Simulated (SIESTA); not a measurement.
## Ti: 7 runs along one coordinate

System: Ti (P6/mmm, 3 atoms in the cell).
Method: Kohn-Sham DFT of a periodic cell, PBEsol, PseudoDojo 0.4 standard, converted to PSML, no spin polarisation (SIESTA 5.4.2).

The 7 runs differ only in the geometry, by an even scaling of the cell at fixed fractional positions. The structure derives from a Materials Project entry.

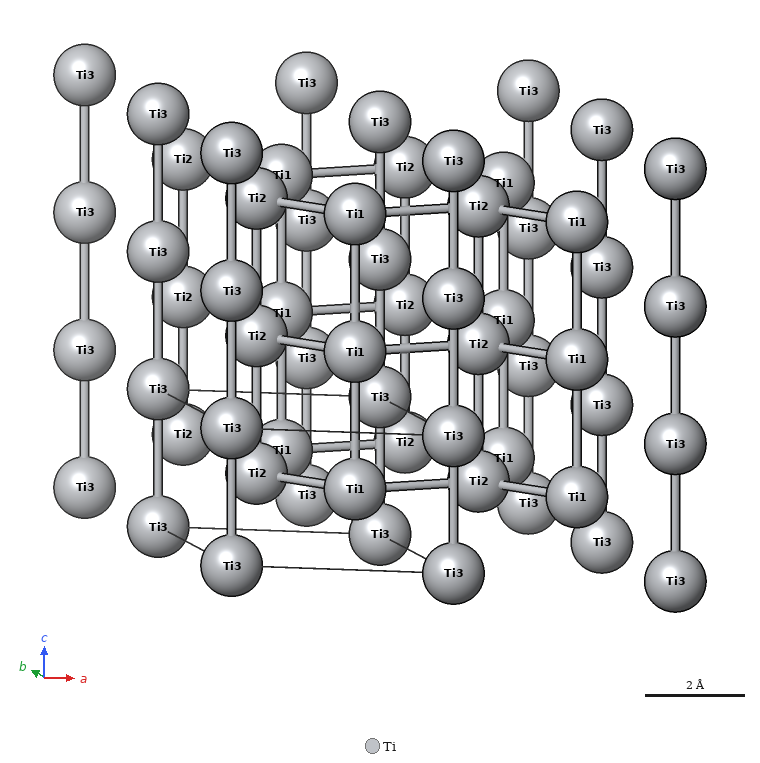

Figure 1. The structure of run 4 (ball-and-stick view of the cell of the calculation, repeated 2 × 2 × 3, seen slightly off an axis; atoms are numbered from 1 in the order of the input).

**Input of run 4**
```
SystemName                      Ti
SystemLabel                     Ti
NumberOfSpecies                 1
NumberOfAtoms                   3
%block ChemicalSpeciesLabel
  1  22 Ti
%endblock ChemicalSpeciesLabel

LatticeConstant                 1.0 Ang
%block LatticeVectors
     4.5673748306     0.0000000000     0.0000000000
    -2.2836874153     3.9554626319     0.0000000000
     0.0000000000     0.0000000000     2.8262442700
%endblock LatticeVectors
AtomicCoordinatesFormat         Fractional
%block AtomicCoordinatesAndAtomicSpecies
     0.6666666667     0.3333333333     0.5000000000  1  Ti
     0.3333333333     0.6666666667     0.5000000000  1  Ti
     0.0000000000     0.0000000000     0.0000000000  1  Ti
%endblock AtomicCoordinatesAndAtomicSpecies

%block kgrid.MonkhorstPack
    7   0   0  0.0
    0   7   0  0.0
    0   0   9  0.0
%endblock kgrid.MonkhorstPack
XC.Functional                   GGA
XC.Authors                      PBEsol
PAO.BasisSize                   DZP
PAO.EnergyShift                 0.003 Ry
Mesh.Cutoff                     800 Ry
OccupationFunction              FD
ElectronicTemperature           0.05 eV
MaxSCFIterations                120
SCF.MustConverge                false
SCF.Mixer.Method                Pulay
SCF.Mixer.Weight                0.25
SCF.Mixer.History               8
SCF.DM.Tolerance                5.0e-05
SCF.H.Tolerance                 1.0e-03 eV
WriteForces                     true
Charge.Mulliken                 end
%block PAO.Basis
  Ti 5
  n=3 0 2
    3.151 0.000
  n=4 0 2
    8.703 0.000
  n=3 1 2
    3.568 0.000
  n=4 1 1
    8.703
  n=3 2 2
    6.267 0.000
%endblock PAO.Basis
```

Command:
```bash
siesta Ti.fdf > Ti.out 2>&1
```

Run 6 differs from it as follows:
```diff
-     4.5673748306     0.0000000000     0.0000000000
-    -2.2836874153     3.9554626319     0.0000000000
-     0.0000000000     0.0000000000     2.8262442700
+     4.6274787604     0.0000000000     0.0000000000
+    -2.3137393802     4.0075141620     0.0000000000
+     0.0000000000     0.0000000000     2.8634359596
```

**Results, with one run withheld**

| run | volume per atom (Å³) | free energy per atom, from the lowest run given (meV) | pressure (GPa) |
| --- | --- | --- | --- |
| 1 | 15.999 | 6.77 | 4.41 |
| 2 | 16.339 | 0.51 | 1.55 |
| 3 | 16.679 | 0.00 | −1.02 |
| 4 | 17.020 | 4.65 | −3.31 |
| 5 | 17.360 | 14.00 | −5.47 |
| 6 | 17.701 | ? | ? |
| 7 | 18.041 | 45.40 | −9.18 |

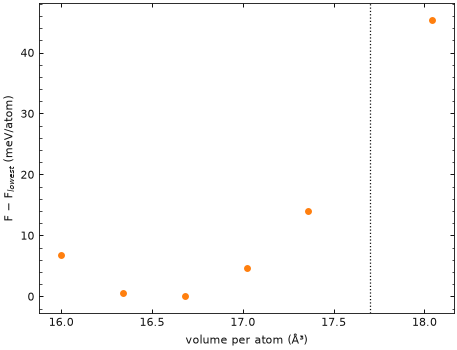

Figure 2. Free energy per atom of the runs given; the dotted line marks run 6.

Estimate the energy of run 6 from the others.

A cubic polynomial in V^(−2/3) (the Birch–Murnaghan form), fitted to the 6 runs given, misses them by at most 0.02 meV per atom. With x = V^(−2/3) − 0.15194 Å⁻², it reads F = 2.197 − 2534.1 x + 6.0973e+05 x² − 1.0482e+06 x³ (meV per atom). At run 6 it gives 27.75 meV per atom, and the run itself gives 27.74. The slope of the fit gives a pressure −dF/dV of −7.41 GPa there, and the run prints −7.43 GPa. The fit has its minimum at 16.542 Å³ per atom, where V d²F/dV² gives 123 GPa. Cell shape and fractional positions are held, so this is the stiffness under even scaling; the relaxed bulk modulus wasn't computed.

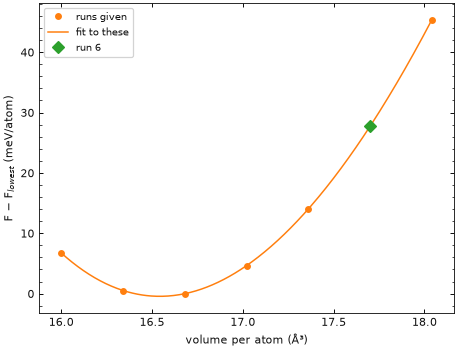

Figure 3. The fit and the withheld run.

**Some lines of the output (run 6)**
```
[...]
outcell: Cell volume (Ang**3)        :     53.1015
stepf: Fermi-Dirac step function
siesta: Etot    =     -4838.495198
siesta: FreeEng =     -4838.510421
        iscf     Eharris(eV)        E_KS(eV)     FreeEng(eV)     dDmax    Ef(eV) dHmax(eV)
siesta: E_KS(eV) =            -4840.3414
siesta: E_KS - E_eggbox =     -4840.3414
siesta: Etot    =     -4840.341364
siesta: FreeEng =     -4840.363283
siesta:         Fermi =      -7.145043
siesta: Cell volume =         53.101523 Ang**3
    Orbital volume contribution        =           4.513946 eV
```

Notes: Points of doubt noted for this run: mulliken charges of long orbitals. With a small basis of atomic orbitals these values can differ much from converged plane-wave results.

Cost: 7 timed runs behind this (PBEsol single point; inputs of 3 atoms) took 1.8 to 2.1 min of wall time each (median 1.8 min), on one thread of Arm Neoverse V2. Launch command of the longest: `siesta < Ti.fdf > Ti.out 2>&1`. The hosts were shared, so the times are rough.
